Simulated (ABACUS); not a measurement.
# KBr: single-point calculation at one volume of an equation of state (part 2 of 2)

The same run, continued: KBr (Pm-3m, 2 atoms in the cell); Kohn-Sham DFT of a periodic cell, PBE, PseudoDojo NC SR 0.4.1 PBE standard, no spin polarisation (ABACUS 3.10.1); cutoff 1360.57 eV, 7×7×7 k-mesh, fermi-dirac of 0.05 eV. The structure derives from a Materials Project entry. It belongs to a series of runs on one base structure; here: volume scaled by 1.04.

Geometry of the input (Å; fractional positions):
```
4.0967  0.0000  0.0000
0.0000  4.0967  0.0000
0.0000  0.0000  4.0967
Br 0.5000  0.5000  0.5000
K  0.0000  0.0000  0.0000
```

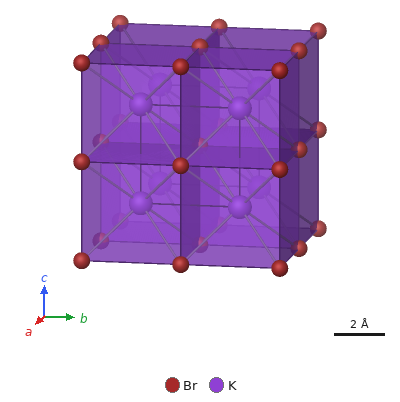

**Figure 1.** The input geometry (polyhedral view of the cell of the calculation, seen slightly off an axis; polyhedra are completed across the faces of the cell).

The program's output, continued:
```
----------------------------------------------------------
     Energy           Rydberg                 eV
----------------------------------------------------------
 E_KohnSham     -91.8251468779       -1249.3452172267
 E_Harris       -91.8270572729       -1249.3712094842
 E_Fermi        0.3286707813         4.4717953912
----------------------------------------------------------

 LCAO ALGORITHM --------------- ION=   1  ELEC=   5--------------------------------

 Density error is 0.000168753690656
----------------------------------------------------------
     Energy           Rydberg                 eV
----------------------------------------------------------
 E_KohnSham     -91.8251472461       -1249.3452222365
 E_Harris       -91.8259342982       -1249.3559306296
 E_Fermi        0.3285897765         4.4706932643
----------------------------------------------------------

 LCAO ALGORITHM --------------- ION=   1  ELEC=   6--------------------------------

 Density error is 1.23750120028e-05
----------------------------------------------------------
     Energy           Rydberg                 eV
----------------------------------------------------------
 E_KohnSham     -91.8251472649       -1249.3452224921
 E_Harris       -91.8251425760       -1249.3451586959
 E_Fermi        0.3285225236         4.4697782419
----------------------------------------------------------

 LCAO ALGORITHM --------------- ION=   1  ELEC=   7--------------------------------

 Density error is 1.60567766535e-06
----------------------------------------------------------
     Energy           Rydberg                 eV
----------------------------------------------------------
 E_KohnSham     -91.8251472652       -1249.3452224955
 E_Harris       -91.8251631747       -1249.3454389560
 E_Fermi        0.3285232705         4.4697884041
----------------------------------------------------------

 LCAO ALGORITHM --------------- ION=   1  ELEC=   8--------------------------------

 Density error is 2.97922858872e-07
----------------------------------------------------------
     Energy           Rydberg                 eV
----------------------------------------------------------
 E_KohnSham     -91.8251472652       -1249.3452224955
 E_Harris       -91.8251496242       -1249.3452545922
 E_Fermi        0.3285221032         4.4697725222
----------------------------------------------------------

 LCAO ALGORITHM --------------- ION=   1  ELEC=   9--------------------------------

 Density error is 2.34106188207e-08
----------------------------------------------------------
     Energy           Rydberg                 eV
----------------------------------------------------------
 E_KohnSham     -91.8251472652       -1249.3452224955
 E_KS(sigma->0) -91.8251472652       -1249.3452224955
 E_Harris       -91.8251475509       -1249.3452263828
 E_band         -9.4187673392        -128.1489039491
 E_one_elec     -25.6073210812       -348.4054772197
 E_Hartree      17.7044904083        240.8819497387
 E_xc           -23.2256804121       -316.0015935311
 E_Ewald        -60.6966361802       -825.8201014835
 E_entropy(-TS) -0.0000000000        -0.0000000000
 E_descf        0.0000000000         0.0000000000
 E_exx          0.0000000000         0.0000000000
 E_Fermi        0.3285219577         4.4697705426
----------------------------------------------------------

 charge density convergence is achieved
 final etot is -1249.3452225 eV
 EFERMI = 4.4697705426 eV

 STATE ENERGY(eV) AND OCCUPATIONS    NSPIN == 1
 1/20 kpoint (Cartesian) = 0.0000 0.0000 0.0000 (1956 pws)
       1       -26.6900     0.00583090
       2       -10.6603     0.00583090
       3       -10.1169     0.00583090
       4       -10.1169     0.00583090
       5       -10.1169     0.00583090
       6        1.79667     0.00583090
       7        1.79667     0.00583090
       8        1.79667     0.00583090
       9        5.79290    1.87579e-14
      10        7.94139    4.08883e-33
      11        7.94139    4.08883e-33
      12        11.5836    9.46574e-65

 2/20 kpoint (Cartesian) = 0.034871 0.0000 0.0000 (1964 pws)
       1       -26.6884      0.0349854
       2       -10.7004      0.0349854
       3       -10.1138      0.0349854
       4       -10.1138      0.0349854
       5       -10.0735      0.0349854
       6        1.40512      0.0349854
       7        1.80284      0.0349854
       8        1.80284      0.0349854
       9        6.25122    1.17598e-17
      10        8.09106    1.22959e-33
      11        8.32279    1.19404e-35
      12        11.5196    2.04079e-63

 3/20 kpoint (Cartesian) = 0.069742 0.0000 0.0000 (1948 pws)
       1       -26.6849      0.0349854
       2       -10.7794      0.0349854
       3       -10.1069      0.0349854
       4       -10.1069      0.0349854
       5       -9.98543      0.0349854
       6       0.720530      0.0349854
       7        1.81644      0.0349854
       8        1.81644      0.0349854
       9        7.20670    5.90519e-26
      10        8.51758    2.42709e-37
      11        9.14507    8.60470e-43
      12        11.4518    7.92088e-63

 4/20 kpoint (Cartesian) = 0.10461 0.0000 0.0000 (1947 pws)
       1       -26.6820      0.0349854
       2       -10.8359      0.0349854
       3       -10.1013      0.0349854
       4       -10.1013      0.0349854
       5       -9.91985      0.0349854
       6       0.277550      0.0349854
       7        1.82712      0.0349854
       8        1.82712      0.0349854
       9        8.17777    2.17055e-34
      10        9.07264    3.66308e-42
      11        9.51860    4.90109e-46
      12        11.1615    2.63084e-60

 5/20 kpoint (Cartesian) = 0.034871 0.034871 0.0000 (1957 pws)
       1       -26.6868      0.0699708
       2       -10.7152      0.0699708
       3       -10.1400      0.0699708
       4       -10.1109      0.0699708
       5       -10.0297      0.0699708
       6        1.34200      0.0699708
       7        1.54183      0.0699708
       8        1.81489      0.0699708
       9        6.64731    8.53117e-21
      10        8.31996    2.52711e-35
      11        8.57106    1.66563e-37
      12        11.2258    1.45426e-60

 6/20 kpoint (Cartesian) = 0.069742 0.034871 0.0000 (1949 pws)
       1       -26.6834       0.139942
       2       -10.7539       0.139942
       3       -10.1438       0.139942
       4       -10.1043       0.139942
       5       -9.97939       0.139942
       6       0.776968       0.139942
       7        1.53369       0.139942
       8        1.84197       0.139942
       9        7.47215    1.16854e-27
      10        8.64793    7.16049e-38
      11        9.30232    1.48229e-43
      12        11.0115    2.11286e-58

[... levels at 14 further k points ...]

 correction force for each atom along direction 1 is 1.27533e-14
 correction force for each atom along direction 2 is -6.04450e-15
 correction force for each atom along direction 3 is -1.73012e-14
------------------------------------------------------------------------------------------
 TOTAL-FORCE (eV/Angstrom)
------------------------------------------------------------------------------------------
                       Br1         0.0000000000         0.0000000000         0.0000000000
                        K1         0.0000000000         0.0000000000         0.0000000000
------------------------------------------------------------------------------------------

----------------------------------------------------------------
 TOTAL-STRESS (KBAR)
----------------------------------------------------------------
        -5.8091505455         0.0000000000        -0.0000000000
         0.0000000000        -5.8091505455         0.0000000000
        -0.0000000000        -0.0000000000        -5.8091505455
----------------------------------------------------------------
 TOTAL-PRESSURE: -5.809151 KBAR

 --------------------------------------------
 !FINAL_ETOT_IS -1249.3452224955126439 eV
 --------------------------------------------
```

Standard output:
```
ABACUS v3.10.1

               Atomic-orbital Based Ab-initio Computation at UStc

%%%%%%%%%%%%%%%%%%%%%%%%%%%%%%%%%%%%%%%%%%%%%%%%%%%%%%%%%%%%%%%%%%%%%%%%%%%%%%%%%%%%%%%%%%%%%%%%%%%%%%%%%
 Warning: the number of valence electrons in pseudopotential > 1 for K: [Ar] 4s1
 Pseudopotentials with additional electrons can yield (more) accurate outcomes, but may be less efficient.
 If you're confident that your chosen pseudopotential is appropriate, you can safely ignore this warning.
%%%%%%%%%%%%%%%%%%%%%%%%%%%%%%%%%%%%%%%%%%%%%%%%%%%%%%%%%%%%%%%%%%%%%%%%%%%%%%%%%%%%%%%%%%%%%%%%%%%%%%%%%

 UNIFORM GRID DIM        : 50 * 50 * 50
 UNIFORM GRID DIM(BIG)   : 10 * 10 * 10
 ---------------------------------------------------------
 Self-consistent calculations for electrons
 ---------------------------------------------------------
 SPIN    KPOINTS         PROCESSORS  THREADS     NBASE
 1       20              4           4           59
 ---------------------------------------------------------
 Use Systematically Improvable Atomic bases
 ---------------------------------------------------------
 ELEMENT ORBITALS        NBASE       NATOM       XC
 Br      3s3p2d1f-7au    29          1
 K       4s3p2d1f-10au   30          1
 ---------------------------------------------------------
 Initial plane wave basis and FFT box
 ---------------------------------------------------------
 -------------------------------------------
 SELF-CONSISTENT :
 -------------------------------------------
 START CHARGE      : atomic
 ITER       ETOT/eV          EDIFF/eV         DRHO     TIME/s
 GE1     -1.24921094e+03   0.00000000e+00   5.5702e-02   0.95
 GE2     -1.24934298e+03  -1.32040905e-01   2.4593e-02   0.91
 GE3     -1.24934477e+03  -1.78511476e-03   1.2413e-02   0.87
 GE4     -1.24934522e+03  -4.49657186e-04   8.4018e-04   0.86
 GE5     -1.24934522e+03  -5.00987504e-06   1.6875e-04   0.86
 GE6     -1.24934522e+03  -2.55552902e-07   1.2375e-05   0.85
 GE7     -1.24934522e+03  -3.38553394e-09   1.6057e-06   0.87
 GE8     -1.24934522e+03  -4.46635260e-11   2.9792e-07   0.84
 GE9     -1.24934522e+03   3.86697195e-13   2.3411e-08   0.85
----------------------------------------------------------------
 TOTAL-STRESS (KBAR)
----------------------------------------------------------------
        -5.8091505455         0.0000000000        -0.0000000000
         0.0000000000        -5.8091505455         0.0000000000
        -0.0000000000        -0.0000000000        -5.8091505455
----------------------------------------------------------------
 TOTAL-PRESSURE: -5.809151 KBAR
```

File mulliken.txt:
```
 0
CALCULATE THE MULLIkEN ANALYSIS FOR EACH ATOM
 Total charge:	16
Decomposed Mulliken populations
0                             Zeta of Br              Spin 1
s                                      0              1.9841
s                                      1              0.0112
s                                      2              0.0012
SUM OVER M+Zeta                                       1.9965

pz                                     0              1.8705
px                                     0              1.7790
py                                     0              1.8448
SUM OVER M                                            5.4942
pz                                     1              0.0011
px                                     1              0.0066
py                                     1              0.0020
SUM OVER M                                            0.0096
pz                                     2              0.0005
px                                     2             -0.0037
py                                     2             -0.0006
SUM OVER M                                           -0.0037
SUM OVER M+Zeta                                       5.5001

dz^2                                   0              0.0040
dxz                                    0              0.0012
dyz                                    0              0.0010
dx^2-y^2                               0              0.0051
dxy                                    0              0.0016
SUM OVER M                                            0.0129
dz^2                                   1              0.0009
dxz                                    1             -0.0000
dyz                                    1              0.0004
dx^2-y^2                               1              0.0017
dxy                                    1              0.0004
SUM OVER M                                            0.0033
SUM OVER M+Zeta                                       0.0161

fz^3                                   0              0.0011
fxz^2                                  0              0.0005
fyz^2                                  0              0.0008
fzx^2-zy^2                             0              0.0002
fxyz                                   0              0.0011
fx^3-3*xy^2                            0              0.0008
f3yx^2-y^3                             0              0.0008
SUM OVER M                                            0.0052
SUM OVER M+Zeta                                       0.0052

SUM OVER M+Zeta+L                                     7.5180

Total Charge on atom:                 Br              7.5180


1                              Zeta of K              Spin 1
s                                      0              1.9999
s                                      1              0.1171
s                                      2             -0.0069
s                                      3             -0.0013
SUM OVER M+Zeta                                       2.1088

pz                                     0              1.9915
px                                     0              1.9969
py                                     0              1.9940
SUM OVER M                                            5.9824
pz                                     1              0.0289
px                                     1              0.0742
py                                     1              0.0426
SUM OVER M                                            0.1457
pz                                     2             -0.0007
px                                     2             -0.0129
py                                     2             -0.0067
SUM OVER M                                           -0.0204
SUM OVER M+Zeta                                       6.1077

dz^2                                   0              0.0066
dxz                                    0              0.0304
dyz                                    0              0.0190
dx^2-y^2                               0              0.0101
dxy                                    0              0.0294
SUM OVER M                                            0.0956
dz^2                                   1              0.0138
dxz                                    1              0.0208
dyz                                    1              0.0173
dx^2-y^2                               1              0.0219
dxy                                    1              0.0232
SUM OVER M                                            0.0969
SUM OVER M+Zeta                                       0.1925

fz^3                                   0              0.0084
fxz^2                                  0              0.0140
fyz^2                                  0              0.0109
fzx^2-zy^2                             0              0.0049
fxyz                                   0              0.0169
fx^3-3*xy^2                            0              0.0100
f3yx^2-y^3                             0              0.0080
SUM OVER M                                            0.0731
SUM OVER M+Zeta                                       0.0731

SUM OVER M+Zeta+L                                     8.4820

Total Charge on atom:                  K              8.4820
```
